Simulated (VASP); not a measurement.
**Energy of TaInSe$_{2}$ along an even scaling of the cell**

System: TaInSe$_{2}$ (P-6m2, 4 atoms in the cell).
Method: Kohn-Sham DFT of a periodic cell, PBE, VASP PAW PBE potentials, recommended, no spin polarisation (VASP 6.6.1).

The 7 runs differ only in the geometry, by an even scaling of the cell at fixed fractional positions. The structure derives from a Materials Project entry.

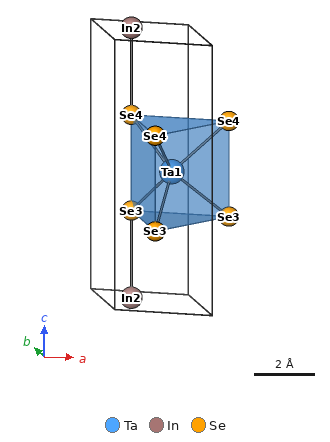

Figure 1. The structure of run 4 (polyhedral view of the cell of the calculation, seen slightly off an axis; polyhedra are completed across the faces of the cell; atoms are numbered from 1 in the order of the input).

**INCAR of run 4**
```
SYSTEM = TaInSe2
PREC = Accurate
ENCUT = 520
EDIFF = 1E-7
ISMEAR = -1
SIGMA = 0.05
LREAL = .FALSE.
LASPH = .TRUE.
NELM = 80
ALGO = Normal
ISIF = 2
LWAVE = .FALSE.
LCHARG = .TRUE.
GGA = PE
LELF = .TRUE.
LVHAR = .TRUE.
NBANDS = 26
```

**KPOINTS of run 4**
```
regular mesh
0
G
  9 9 3
  0 0 0
```

**POSCAR of run 4**
```
TaInSe2
1.0
    3.4409792069      0.0000000000      0.0000000000
   -1.7204896034      2.9799754070      0.0000000000
    0.0000000000      0.0000000000      9.3478959800
Ta In Se
1 1 2
Direct
    0.6666666667      0.3333333333      0.5000000000
    0.3333333333      0.6666666667      0.0000000000
    0.3333333333      0.6666666667      0.3229232100
    0.3333333333      0.6666666667      0.6770767900
```

Command:
```bash
cat potpaw_PBE.64/Ta_pv/POTCAR potpaw_PBE.64/In_d/POTCAR potpaw_PBE.64/Se/POTCAR > POTCAR
mpirun -np 1 vasp_std > vasp.out
```

Lattice vectors (Å) and fractional positions of run 4:
```
   3.440979    0.000000    0.000000
  -1.720490    2.979975    0.000000
   0.000000    0.000000    9.347896
Ta  0.666667  0.333333  0.500000
In  0.333333  0.666667  0.000000
Se  0.333333  0.666667  0.322923
Se  0.333333  0.666667  0.677077
```

Run 3 has the same physical settings and fractional positions; its lattice vectors (Å) are:
```
   3.417885    0.000000    0.000000
  -1.708942    2.959975    0.000000
   0.000000    0.000000    9.285157
```

**Results, with one run withheld**

| run | volume per atom (Å³) | free energy per atom, from the lowest run given (meV) | pressure (GPa) |
| --- | --- | --- | --- |
| 1 | 22.526 | 46.40 | 8.04 |
| 2 | 23.005 | 25.71 | 5.77 |
| 3 | 23.484 | ? | ? |
| 4 | 23.963 | 3.10 | 1.86 |
| 5 | 24.443 | 0.00 | 0.18 |
| 6 | 24.922 | 1.67 | −1.33 |
| 7 | 25.401 | 7.64 | −2.70 |

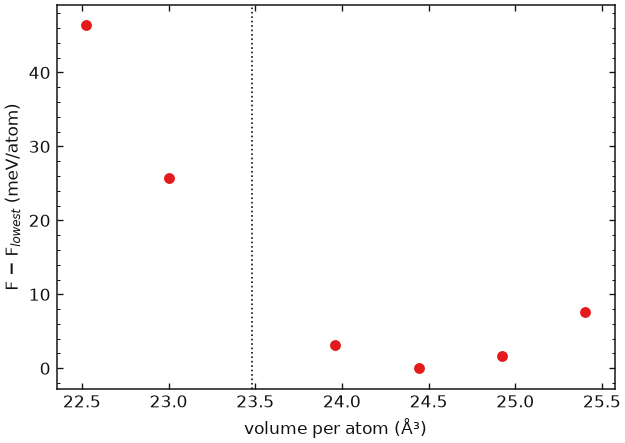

Figure 2. Free energy per atom of the runs given; the dotted line marks run 3.

What should run 3 give?

A cubic polynomial in V^(−2/3) (the Birch–Murnaghan form), fitted to the 6 runs given, misses them by at most 0.01 meV per atom. With x = V^(−2/3) − 0.12016 Å⁻², it reads F = 2.5948 + 3227.3 x + 9.8803e+05 x² + 7.5211e+05 x³ (meV per atom). At run 3 it gives 11.49 meV per atom, and the run itself gives 11.48. The slope of the fit gives a pressure −dF/dV of 3.75 GPa there, and the run prints 3.71 GPa. The fit has its minimum at 24.507 Å³ per atom, where V d²F/dV² gives 80.4 GPa. Cell shape and fractional positions are held, so this is the stiffness under even scaling; the relaxed bulk modulus wasn't computed.

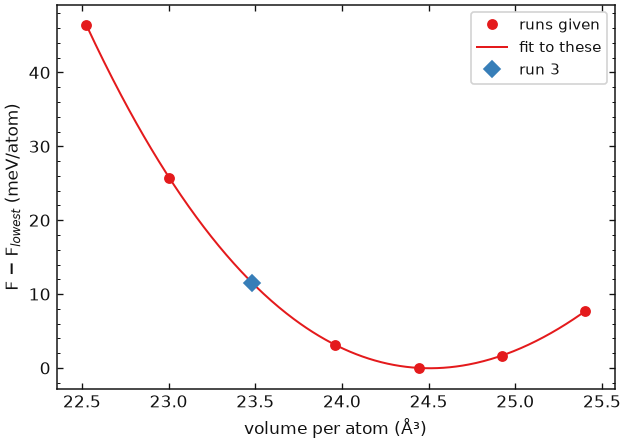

Figure 3. The fit and the withheld run.

**OSZICAR and lines of OUTCAR (run 3)**
```
N       E                     dE             d eps       ncg     rms          rms(c)
DAV:   1     0.314249319964E+03    0.31425E+03   -0.17691E+04  1248   0.150E+03
DAV:   2     0.522162837971E+01   -0.30903E+03   -0.29663E+03  1328   0.381E+02
DAV:   3    -0.238240422146E+02   -0.29046E+02   -0.27991E+02  1618   0.114E+02
DAV:   4    -0.249148621962E+02   -0.10908E+01   -0.10838E+01  1568   0.218E+01
DAV:   5    -0.249431823750E+02   -0.28320E-01   -0.28296E-01  1698   0.373E+00    0.165E+01
DAV:   6    -0.239923303720E+02    0.95085E+00   -0.19625E+00  1478   0.117E+01    0.770E+00
DAV:   7    -0.239482870863E+02    0.44043E-01   -0.11018E+00  1602   0.569E+00    0.195E+00
DAV:   8    -0.239139653190E+02    0.34322E-01   -0.35345E-01  1566   0.250E+00    0.118E+00
DAV:   9    -0.239097659317E+02    0.41994E-02   -0.23541E-02  1566   0.945E-01    0.339E-01
DAV:  10    -0.239099456591E+02   -0.17973E-03   -0.32528E-03  1450   0.350E-01    0.192E-01
DAV:  11    -0.239100634808E+02   -0.11782E-03   -0.38397E-04  1640   0.106E-01    0.839E-02
DAV:  12    -0.239100725171E+02   -0.90363E-05   -0.43341E-05  1446   0.523E-02    0.346E-02
DAV:  13    -0.239100785108E+02   -0.59937E-05   -0.25050E-05  1568   0.318E-02    0.650E-03
DAV:  14    -0.239100784392E+02    0.71604E-07   -0.32652E-06  1506   0.117E-02    0.240E-03
DAV:  15    -0.239100784818E+02   -0.42613E-07   -0.31015E-07  1274   0.347E-03
   1 F= -.23910078E+02 E0= -.23901360E+02  d E =-.174371E-01
[... from OUTCAR:]
  free energy    TOTEN  =       -23.91007848 eV
  energy without entropy =      -23.89264140  energy(sigma->0) =      -23.90135994
 E-fermi :   5.0857     XC(G=0): -10.1413     alpha+bet :-10.7197
  free  energy   TOTEN  =       -23.9100784818 eV
  energy  without entropy=      -23.8926413955  energy(sigma->0) =      -23.90135994
```

Notes: Spin–orbit coupling is left out, which matters for Ta.

Wall-clock times with 4 atoms in the input: PBE equation of state (6 runs), 40 to 45 s each; PBE single point, 43 s. They ran on one MPI rank of AMD EPYC 9R45 (Zen 5). Each time covers all that its run computed. The hosts were shared, so the times are rough.
